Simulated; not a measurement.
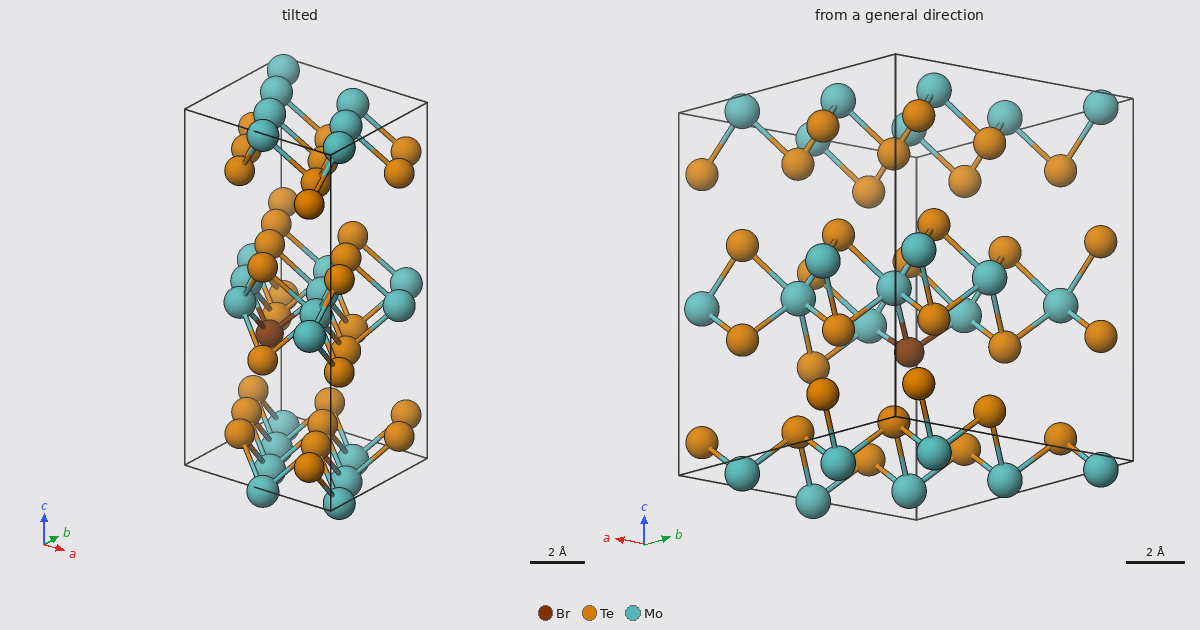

Ball-and-stick representation of a periodic structure, projected slightly off an axis and from a general direction. Lines trace the edges of the supercell. The host is Te$_{2}$Mo, in a cell of 42 sites, and the cell carries a charge of +1.

Question: Which defect is modelled here, and what are its neighbours?

Answer: Bromine on a tellurium site (a substitutional impurity). It is bonded to three Mo in a trigonal pyramidal arrangement at about 2.6 Å.

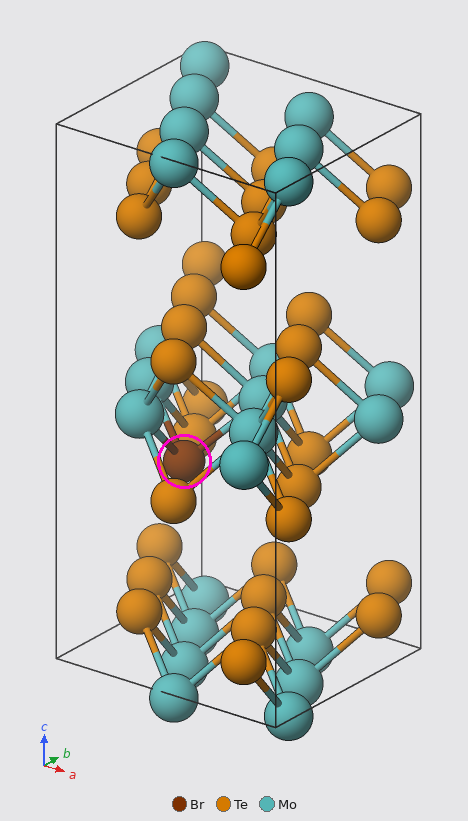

The same cell with a ring at the defect's site.

The atoms were relaxed in the host's cell with the program, DFT LDA, scalar-relativistic, plane waves, PAW.

Time and hardware: the LDA relaxation behind this (42 atoms in its input) needed 7.1 min (wall time) on 4 threads of Arm Neoverse V1, with a peak memory of 6.7 GiB. The machine was shared, so the time is rough. The program was a development build.
